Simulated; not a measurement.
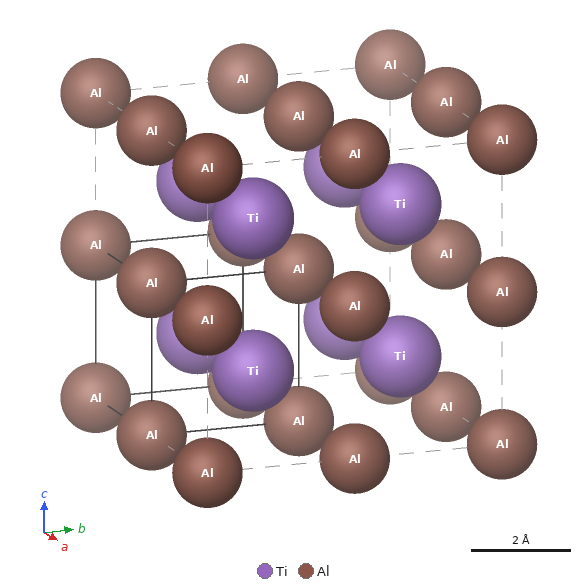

Crystal structure, spheres-only style, seen slightly off an axis. The picture spans 2×2×2 cells, one conventional unit cell being drawn with solid lines.

What can be read from this drawing?

The formula is TiAl. Space group Pm-3m (No. 221), lattice primitive cubic. Type of structure: caesium chloride (CsCl, B2) type. One cell contains 1 Ti, 1 Al, 2 atoms in all. The Ti atoms are each bonded to eight Al in a cubic arrangement at about 2.8 Å. The coordination shell of Al holds eight Ti in a cubic arrangement at about 2.8 Å. Not all metal-metal contacts are counted.

Its origin is a structure listed in the Materials Project, with elements exchanged, so it need not be a known form of the compound. What is shown is the relaxed result from DFT PBE, scalar-relativistic, plane waves, PAW.

Timing: the PBE cell relaxation behind this (2 atoms in its input) took 11 s on one thread (processor not recorded). The program was a development build.
